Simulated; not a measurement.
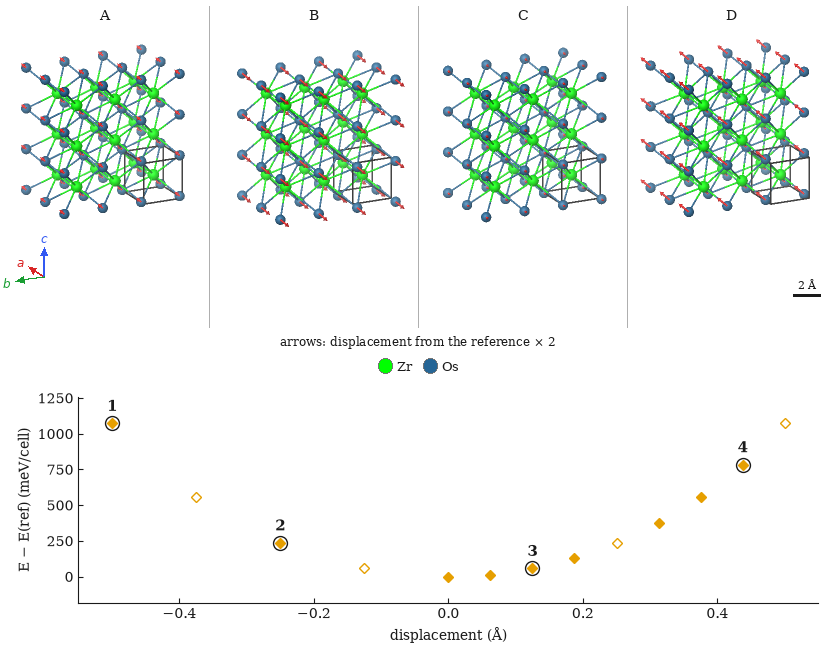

Energy scan for crystalline ZrOs (Pm-3m), in which the whole Os sublattice is shifted rigidly, towards the nearest copy of atom 1 (Zr) at 2.826 Å, all else fixed. The frames are shuffled; the numbered points of the plot belong to them. Hollow markers are points alike by symmetry, not computed again. The picture is a ball-and-stick view of the cell of the calculation, repeated 2 × 3 × 3 with one cell outlined, seen from a free direction. Red arrows: displacements from the reference.

Theory: DFT PBEsol, scalar-relativistic, plane waves, PAW. Settings: plane-wave cutoff 420 eV; k-point mesh 14 × 14 × 14; occupations gaussian; smearing width 0.15 eV; no spin polarisation. Energies (free energies at the smearing named) are counted from the cell as listed in its source, which wasn't relaxed.

**Match the frames to the points.**

Point 1 is frame D (the displacement −0.50 Å, 1073 meV/cell); 2 is frame A (the displacement −0.25 Å, 236 meV/cell); 3 is frame C (the displacement 0.125 Å, 57 meV/cell); 4 is frame B (the displacement 0.4375 Å, 783 meV/cell). Of the computed points the lowest is at the displacement 0.00 Å, 0 meV/cell. The end points stand at 1073 meV/cell (−0.50 Å) and 1073 meV/cell (0.50 Å). A fit over the points gives a curvature at zero of about 7.3 eV/Å² per cell. The well is symmetric. At the highest point the shortest interatomic distance is 2.33 Å, against 2.83 Å in the reference. The distortion takes the space group from Pm-3m to R3m.

Cost: 9 of the runs behind this (PBEsol single point; inputs of 2 atoms) needed 5.6 to 25 s of wall time each (median 16 s), on one thread of Arm Neoverse V1. Launch command: `dft run input.yaml --threads 1 --pin off --max-ram 2560MiB --backend cpu --events-out ev --progress --plain --runs-dir out`. The hosts were shared, so the times are rough. The program was a development build.
